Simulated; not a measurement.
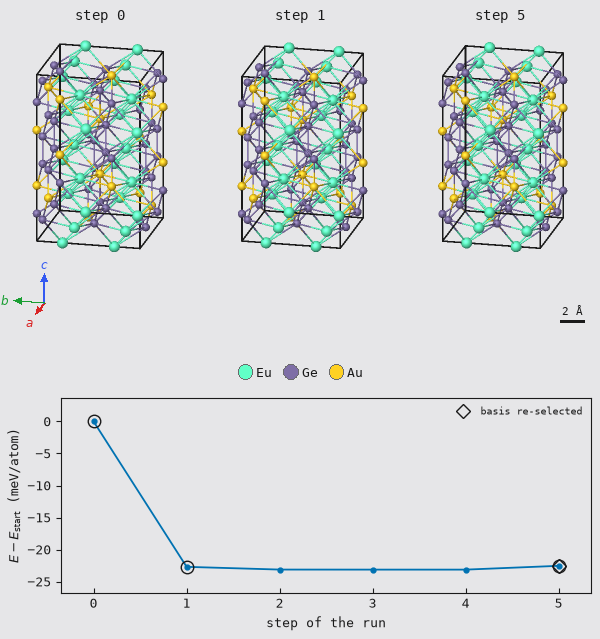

Frames of a relaxation of crystalline Eu$_{2}$Ge$_{3}$Au (set up in Fmmm), marked on the history of the run. A ball-and-stick model of the conventional cell (4 times the calculation's cell), seen from a free direction. Lengths and directions refer to the drawn axes.

The calculation used an electronic-structure code, DFT PBEsol, scalar-relativistic, plane waves, PAW. (plane-wave cutoff 420 eV; k-point mesh 6 × 6 × 6; occupations gaussian; smearing width 0.05 eV; collinear spin; cell and atoms relaxed; force threshold 0.005 eV/Å; at most 80 steps)

> Describe the path.

Over 4 accepted moves (5 points after the start) the energy falls by 22.5 meV per atom. Largest force component: 0.15 eV/Å at the start, 0.00043 eV/Å at the end. The pressure goes from −3.36 to −0.01 GPa. At 1 point the geometry stayed and the basis and grid were re-selected for the new cell (energy shift of 0.6 meV per atom at most each time). The largest moves relative to the cell, 0.016 Å, are those of Eu atoms. By element the largest moves are Eu 0.016 Å, Ge 0.005 Å, Au 0.001 Å. The volume changes by −6.8 %, with a 8.605 → 8.544 Å (−0.7 %), b 9.032 → 8.546 Å (−5.4 %), c 14.904 → 14.780 Å (−0.8 %). Near-neighbour distances that change, for instance: Eu–Ge 3.326 → 3.223 Å, Eu–Ge 3.368 → 3.272 Å, Au–Eu 3.357 → 3.262 Å, Au–Eu 3.365 → 3.280 Å. The space group stays Fmmm (No. 69). Cost: 5.1 min on 8 threads of Arm Neoverse V2, on a shared host, peak memory 3.3 GiB. Energy changes below include the shifts from bases selected anew. From step 0 to 1: Eu atoms move most (0.02 Å), volume −6.6 %, energy −22.7 meV per atom. From step 1 to 5: volume −0.3 %, energy +0.2 meV per atom.

Limits of the set-up: 4f states are treated without a Hubbard U.
